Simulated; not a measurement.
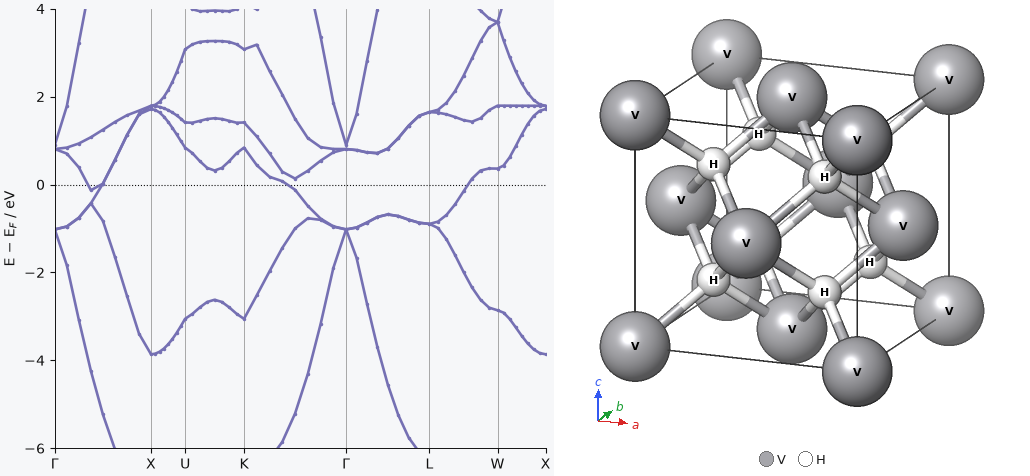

Band structure of VH₂, space group Fm-3m, 3 atoms in the cell, beside the structure. Computed with an electronic-structure code: DFT, r2SCAN, PAW with the program's default frozen-core files, scalar-relativistic, no spin polarisation, 13×13×13 k mesh, 500 eV cutoff. Energies are counted from the Fermi level. The path runs straight from each named point to the next.

A metal: 2 bands cross the Fermi level along this path. Bands cross the Fermi level on Γ–X, K–Γ and L–W, and not on X–U, U–K, Γ–L and W–X. At Γ the nearest levels lie 1.02 eV below and 0.81 eV above the Fermi level.

The run has no spin polarisation, so a magnetic state may lie lower.

The run behind this (3 atoms in its input) took 26 s of wall time on one thread (processor not recorded). The program was a development build.
